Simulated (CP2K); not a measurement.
# InAs (F-43m) in CP2K: reference runs

Reference runs on InAs: the cell as given and a disturbed copy.

All numbers are computed with CP2K 2026.2; they aren't measurements. Logs are shortened: lines on timing, memory, paths and dates and some standing lists are left out, and cuts for length are marked.

**Experimental background.**

From a printed reference work, data compilation, for a bulk crystal of InAs at 4.2 K: band gap 0.418 eV (direct).

How close the calculation comes is told below.

## Step 1: The crystal as given

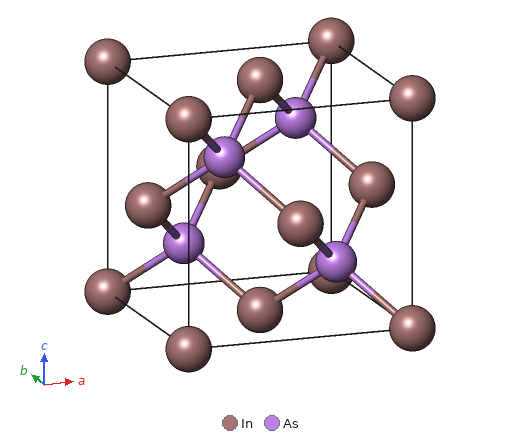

The structure, seen slightly off an axis (indium brown, arsenic purple).

## Step 2: Single point, PBE

The input, inas_scf.inp:

```
&GLOBAL
  PROJECT inas_scf
  RUN_TYPE ENERGY_FORCE
  PRINT_LEVEL LOW
&END GLOBAL
&FORCE_EVAL
  METHOD QS
  STRESS_TENSOR ANALYTICAL
  &DFT
    BASIS_SET_FILE_NAME BASIS_MOLOPT_UZH
    POTENTIAL_FILE_NAME POTENTIAL_UZH
    &MGRID
      CUTOFF 450
      REL_CUTOFF 60
      NGRIDS 4
    &END MGRID
    &QS
      METHOD GPW
      EPS_DEFAULT 1.0E-10
    &END QS
    &KPOINTS
      SCHEME MONKHORST-PACK 8 8 8
      GAMMA_CENTERED T
      SYMMETRY T
      SYMMETRY_BACKEND SPGLIB
    &END KPOINTS
    &SCF
      SCF_GUESS ATOMIC
      EPS_SCF 1.0E-6
      MAX_SCF 100
      ADDED_MOS 10
      CHOLESKY OFF
      EPS_EIGVAL 1.0E-7
      &DIAGONALIZATION ON
        ALGORITHM STANDARD
      &END DIAGONALIZATION
      &MIXING ON
        METHOD BROYDEN_MIXING
        ALPHA 0.4
        BETA 1.5
        NBUFFER 8
      &END MIXING
      &SMEAR ON
        METHOD FERMI_DIRAC
        ELECTRONIC_TEMPERATURE [K] 580.226
      &END SMEAR
    &END SCF
    &XC
      &XC_FUNCTIONAL
        &GGA_X_PBE
        &END GGA_X_PBE
        &GGA_C_PBE
        &END GGA_C_PBE
      &END XC_FUNCTIONAL
    &END XC
    &PRINT
      &KPOINTS ON
      &END KPOINTS
      &MULLIKEN ON
      &END MULLIKEN
      &MO ON
        ENERGIES T
        OCCUPATION_NUMBERS T
        &EACH
          QS_SCF 0
        &END EACH
        ADD_LAST NUMERIC
      &END MO
      &LOWDIN ON
      &END LOWDIN
      &HIRSHFELD ON
        SHAPE_FUNCTION DENSITY
      &END HIRSHFELD
      &E_DENSITY_CUBE ON
        STRIDE 1
      &END E_DENSITY_CUBE
      &V_HARTREE_CUBE ON
        STRIDE 1
      &END V_HARTREE_CUBE
      &ELF_CUBE ON
        STRIDE 1
      &END ELF_CUBE
    &END PRINT
  &END DFT
  &SUBSYS
    &CELL
      ABC 4.2680965312 4.2680965313 4.2680965312
      ALPHA_BETA_GAMMA 60.0000000003 60.0000000000 60.0000000005
      PERIODIC XYZ
    &END CELL
    &COORD
      In  0.0000000000 0.0000000000 0.0000000000
      As  6.4021447968 3.6962800219 2.6136646686
    &END COORD
    &KIND In
      BASIS_SET TZVP-MOLOPT-PBE-GTH-q13
      POTENTIAL GTH-PBE-q13
    &END KIND
    &KIND As
      BASIS_SET TZVP-MOLOPT-PBE-GTH-q5
      POTENTIAL GTH-PBE-q5
    &END KIND
    &PRINT
      &ATOMIC_COORDINATES ON
      &END ATOMIC_COORDINATES
      &CELL ON
      &END CELL
    &END PRINT
  &END SUBSYS
  &PRINT
    &FORCES ON
    &END FORCES
    &STRESS_TENSOR ON
    &END STRESS_TENSOR
  &END PRINT
&END FORCE_EVAL
```

Potentials or basis: POTENTIAL_UZH In GTH-PBE-q13, As GTH-PBE-q5; TZVP-MOLOPT-PBE-GTH basis.

Run with:

```
OMP_NUM_THREADS=1 cp2k.psmp -i inas_scf.inp -o inas_scf.out
```

inas_scf.out:

```text

 CP2K| version string:                                       CP2K version 2026.2
 CP2K| Input file name                                              inas_scf.inp

 GLOBAL| Force Environment number                                              1
 GLOBAL| Basis set file name                                    BASIS_MOLOPT_UZH
 GLOBAL| Potential file name                                       POTENTIAL_UZH
 GLOBAL| MM Potential file name                                     MM_POTENTIAL
 GLOBAL| Coordinate file name                                      __STD_INPUT__
 GLOBAL| Method name                                                        CP2K
 GLOBAL| Project name                                                   inas_scf
 GLOBAL| Run type                                                   ENERGY_FORCE
 GLOBAL| FFT library                                                       FFTW3
[... 8 lines left out ...]
 GLOBAL| CPU model name                                                  UNKNOWN

 CELL| Volume [angstrom^3]:                                            54.977844
 CELL| Vector a [angstrom]:       4.268     0.000     0.000   |a| =     4.268097
 CELL| Vector b [angstrom]:       2.134     3.696     0.000   |b| =     4.268097
 CELL| Vector c [angstrom]:       2.134     1.232     3.485   |c| =     4.268097
 CELL| Angle (b,c), alpha [degree]:                                    60.000000
 CELL| Angle (a,c), beta  [degree]:                                    60.000000
 CELL| Angle (a,b), gamma [degree]:                                    60.000000
 CELL| Numerically orthorhombic:                                              NO
 CELL| Periodicity                                                           XYZ

 CELL_REF| Volume [angstrom^3]:                                        54.977844
 CELL_REF| Vector a [angstrom     4.268     0.000     0.000   |a| =     4.268097
 CELL_REF| Vector b [angstrom     2.134     3.696     0.000   |b| =     4.268097
 CELL_REF| Vector c [angstrom     2.134     1.232     3.485   |c| =     4.268097
 CELL_REF| Angle (b,c), alpha [degree]:                                60.000000
 CELL_REF| Angle (a,c), beta  [degree]:                                60.000000
 CELL_REF| Angle (a,b), gamma [degree]:                                60.000000
 CELL_REF| Numerically orthorhombic:                                          NO
 CELL_REF| Periodicity                                                       XYZ
[... 9 lines left out ...]
 TOTAL NUMBERS AND MAXIMUM NUMBERS

  Total number of            - Atomic kinds:                                   2
                             - Atoms:                                          2
                             - Shell sets:                                     2
                             - Shells:                                        17
                             - Primitive Cartesian functions:                 10
                             - Cartesian basis functions:                     58
                             - Spherical basis functions:                     51

  Maximum angular momentum of- Orbital basis functions:                        3
                             - Local part of the GTH pseudopotential:          0
                             - Non-local part of the GTH pseudopotential:      4

 MODULE QUICKSTEP: ATOMIC COORDINATES IN ANGSTROM

   Atom Kind Element         X             Y             Z       Z(eff)     Mass
[... 111 lines left out ...]
  Hartree energy:                                              18.65923133861713
  Exchange-correlation energy:                                 -9.05349496646526
  Electronic entropic energy:                                  -0.00001980874767
  Fermi energy:                                                 0.16772816469698

  Total energy:                                               -62.64743614860988
  Total energy (extrapolated to T->0):                        -62.64742624423605

 MO| EIGENVALUES AND OCCUPATION NUMBERS FOR K POINT 1
 MO|
 MO|  Index      Eigenvalue [a.u.]        Eigenvalue [eV]             Occupation
 MO|      1              -0.371092             -10.097938               2.000000
 MO|      2              -0.366246              -9.966071               2.000000
 MO|      3              -0.366246              -9.966070               2.000000
 MO|      4              -0.362293              -9.858495               2.000000
 MO|      5              -0.362293              -9.858494               2.000000
 MO|      6              -0.228901              -6.228722               2.000000
[... 342 lines left out ...]
 MO|     18               0.720642              19.609658               0.000000
 MO|     19               0.749348              20.390797               0.000000
 MO| Sum:                                                              18.000000
 MO| E(Fermi):            0.167728 a.u.          4.564115 eV

 [... the levels of further k-points ...]

 The electron density is written in Cube    file format to the file:

 inas_scf-ELECTRON_DENSITY-1_0.cube

 !-----------------------------------------------------------------------------!
                     Mulliken Population Analysis

 #  Atom  Element  Kind  Atomic population                           Net charge
       1     In       1         12.843196                              0.156804
       2     As       2          5.156804                             -0.156804
 # Total charge                             18.000000                  0.000000

 !-----------------------------------------------------------------------------!

 !-----------------------------------------------------------------------------!
                           Hirshfeld Charges

  #Atom  Element  Kind  Ref Charge     Population                    Net charge
      1       In     1      13.000         12.801                         0.199
      2       As     2       5.000          5.199                        -0.199

  Total Charge                                                           -0.000
 !-----------------------------------------------------------------------------!

 LOWDIN POPULATION ANALYSIS

 #  Atom  Element  Kind  Atomic population                           Net charge
       1     In       1         13.706199                             -0.706199
       2     As       2          4.293801                              0.706199
 # Total charge                             18.000000                  0.000000

               ----- ELF is computed on the real space grid -----

 ELF is written in Cube    file format to the file:

 inas_scf-ELF_S1-1_0.cube

 ENERGY| Total FORCE_EVAL ( QS ) energy [hartree]            -62.647435836731376

 FORCES| Atomic forces [hartree/bohr]
 FORCES|   Atom     x               y               z               |f|
 FORCES|      1  1.78151288E-09  1.81559055E-08  2.97782105E-08   3.49220920E-08
 FORCES|      2  2.21776318E-09 -1.58466604E-08 -2.81424904E-08   3.23733669E-08
 FORCES| Sum     3.99927606E-09  2.30924514E-09  1.63572013E-09
 FORCES| Total atomic force                                       4.89922468E-09

 STRESS| Analytical stress tensor [bar]
 STRESS|                        x                   y                   z
 STRESS|      x        4.84100766727E+04  -2.08562516585E-01  -1.40673987369E-01
 STRESS|      y       -2.08562516585E-01   4.84103952362E+04  -4.72915770759E-02
 STRESS|      z       -1.40673987369E-01  -4.72915770759E-02   4.84105387052E+04
 STRESS| 1/3 Trace                                             4.84103368714E+04
 STRESS| Determinant                                           1.13452563734E+14

 STRESS| Eigenvectors and eigenvalues of the analytical stress tensor [bar]
 STRESS|                        1                   2                   3
 STRESS| Eigenvalues   4.84099375098E+04   4.84104937725E+04   4.84105793318E+04
 STRESS|      x           0.874362476473     -0.374191325706     -0.308983998782
 STRESS|      y           0.422978103246      0.899765395689      0.107292855750
 STRESS|      z           0.237865053994     -0.224506312799      0.944995836817
```

Run time: 72 s. Hardware: 1 thread of Arm Neoverse V1, shared host; peak memory 0.35 GiB.

What came out:

- Free energy: -1704.7234 eV
- Pressure: 4.8 GPa
- Band gap on the k mesh: none (metal or under the smearing width)
- Mulliken charges: In +0.16; As -0.16 e
- Hirshfeld charges: In +0.20; As -0.20 e

Levels at points of the mesh, in eV from the Fermi level:
```
           k point  band 5  band 6  band 7  band 8  band 9  band 10  band 11  band 12  band 13  band 14
(0.00, 0.00, 0.00)  -14.43  -11.97   -0.24   -0.05   -0.05    -0.05     3.86     3.86     3.86     8.10
(0.00, 0.00, 0.50)  -14.42  -10.49   -5.87   -1.05   -1.05     0.90     4.66     4.66     6.97     9.56
(0.00, 0.50, 0.50)  -14.40   -9.94   -5.93   -2.41   -2.41     1.48     2.01     9.29     9.35     9.35
```

The maps below are laid out on the conventional cell.

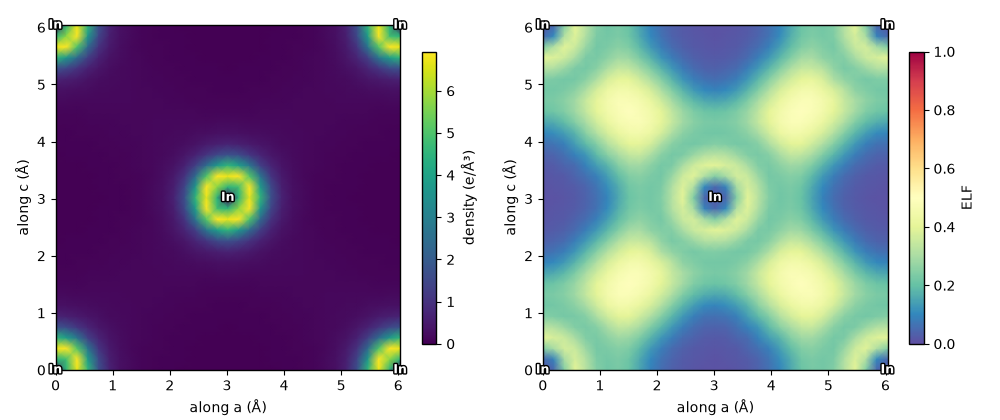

Density (left) and ELF (right) in the ac plane at y = 0.000 (fractional), which holds In. Only atoms in the plane are labelled.

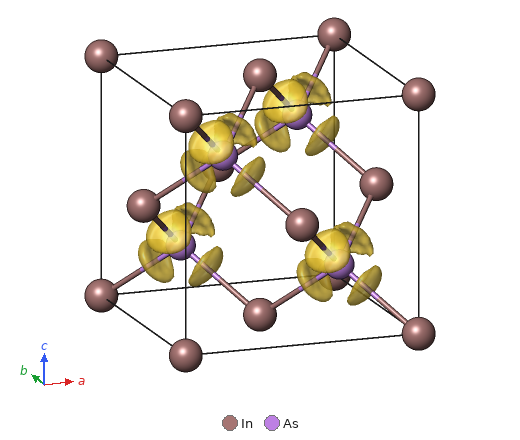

Surface of ELF = 0.82, just under the lower of the main maxima, in one cell; it is cut at the cell's faces.

The highest ELF values outside the cores: 0.88 on the As–In line, 0.9 Å from As.

Caveat: Mulliken charges move with the basis; the basis of atomic orbitals isn't converged, which shifts pressures, moduli and gaps.

## Step 3: Single point, PBE (atoms moved at random, drawn with an rms of 0.05 Å)

inas_scf.inp, as its differences from that of step 2:

```diff
@@ -44,3 +44,3 @@
         METHOD FERMI_DIRAC
-        ELECTRONIC_TEMPERATURE [K] 580.226
+        ELECTRONIC_TEMPERATURE 580.23
       &END SMEAR
@@ -73,11 +73,2 @@
       &END HIRSHFELD
-      &E_DENSITY_CUBE ON
-        STRIDE 1
-      &END E_DENSITY_CUBE
-      &V_HARTREE_CUBE ON
-        STRIDE 1
-      &END V_HARTREE_CUBE
-      &ELF_CUBE ON
-        STRIDE 1
-      &END ELF_CUBE
     &END PRINT
@@ -86,4 +77,5 @@
     &CELL
-      ABC 4.2680965312 4.2680965313 4.2680965312
-      ALPHA_BETA_GAMMA 60.0000000003 60.0000000000 60.0000000005
+      A 4.2680965312 0.0000000000 0.0000000000
+      B 2.1340482656 3.6962800219 0.0000000000
+      C 2.1340482656 1.2320933406 3.4848862248
       PERIODIC XYZ
@@ -91,4 +83,5 @@
     &COORD
-      In  0.0000000000 0.0000000000 0.0000000000
-      As  6.4021447968 3.6962800219 2.6136646686
+      SCALED
+      In  0.0064250000 -0.0047280000 -0.0040950000
+      As  0.7592530000 0.7470640000 0.7471870000
     &END COORD
```

Potentials or basis: POTENTIAL_UZH In GTH-PBE-q13, As GTH-PBE-q5; TZVP-MOLOPT-PBE-GTH basis.

Run with:

```
OMP_NUM_THREADS=1 cp2k.psmp -i inas_scf.inp -o inas_scf.out
```

inas_scf.out:

```text

 CP2K| version string:                                       CP2K version 2026.2
 CP2K| Input file name                                              inas_scf.inp

 GLOBAL| Force Environment number                                              1
 GLOBAL| Basis set file name                                    BASIS_MOLOPT_UZH
 GLOBAL| Potential file name                                       POTENTIAL_UZH
 GLOBAL| MM Potential file name                                     MM_POTENTIAL
 GLOBAL| Coordinate file name                                      __STD_INPUT__
 GLOBAL| Method name                                                        CP2K
 GLOBAL| Project name                                                   inas_scf
 GLOBAL| Run type                                                   ENERGY_FORCE
 GLOBAL| FFT library                                                       FFTW3
[... 8 lines left out ...]
 GLOBAL| CPU model name                                                  UNKNOWN

 CELL| Volume [angstrom^3]:                                            54.977844
 CELL| Vector a [angstrom]:       4.268     0.000     0.000   |a| =     4.268097
 CELL| Vector b [angstrom]:       2.134     3.696     0.000   |b| =     4.268097
[... 551 lines left out ...]
       1     In       1         13.706262                             -0.706262
       2     As       2          4.293738                              0.706262
 # Total charge                             18.000000                  0.000000

 ENERGY| Total FORCE_EVAL ( QS ) energy [hartree]            -62.647368135673084

 FORCES| Atomic forces [hartree/bohr]
 FORCES|   Atom     x               y               z               |f|
 FORCES|      1  3.08287468E-03  1.39539099E-03  7.79028163E-04   3.47247997E-03
 FORCES|      2 -3.08032329E-03 -1.38743023E-03 -7.73232956E-04   3.46572408E-03
 FORCES| Sum     2.55139168E-06  7.96075736E-06  5.79520707E-06
 FORCES| Total atomic force                                       1.01719065E-05

 STRESS| Analytical stress tensor [bar]
 STRESS|                        x                   y                   z
 STRESS|      x        5.12195124251E+04   4.35529650843E+03   3.08752800569E+03
 STRESS|      y        4.35529650843E+03   4.73396001976E+04   1.39161828473E+03
 STRESS|      z        3.08752800569E+03   1.39161828473E+03   4.69906355003E+04
 STRESS| 1/3 Trace                                             4.85165827077E+04
 STRESS| Determinant                                           1.12534329523E+14

 STRESS| Eigenvectors and eigenvalues of the analytical stress tensor [bar]
 STRESS|                        1                   2                   3
 STRESS| Eigenvalues   4.43356197253E+04   4.58282028699E+04   5.53859255277E+04
 STRESS|      x          -0.605099238902     -0.112236017351      0.788199205461
 STRESS|      y           0.728113394325     -0.478462586738      0.490840542433
 STRESS|      z           0.322033843073      0.870905637541      0.371237894637
```

Wall time 76 s (1 thread of Arm Neoverse V1, shared host); peak memory 0.4 GiB.

What came out:

```yaml
Free_energy: -1704.7216 eV
Pressure: 4.9 GPa
Largest_force: 0.179 eV/Å
Band_gap_on_the_k_mesh: none (metal or under the smearing width)
Mulliken_charges: In +0.16; As -0.16 e
Hirshfeld_charges: In +0.20; As -0.20 e
```

Forces on the atoms (eV/Å):
```
In   0.159  0.072  0.040
As  -0.158 -0.071 -0.040
```

Caveat: Mulliken charges move with the basis; the basis of atomic orbitals isn't converged, which shifts pressures, moduli and gaps.

## Step 4: How close it comes

Step 2. A measured gap of InAs is 0.418 eV (direct; 4.2 K; a printed reference work, data compilation); the calculated 0.00 eV misses it by -0.42 eV. Spin-orbit coupling on As, In is left out. The value is that of PBE in an atomic basis (POTENTIAL_UZH In GTH-PBE-q13, As GTH-PBE-q5; TZVP-MOLOPT-PBE-GTH basis), whose error adds to the functional's, on a finite k mesh, which can miss the band edges, without temperature or zero-point motion. Semilocal functionals fall short of measured gaps as a rule.
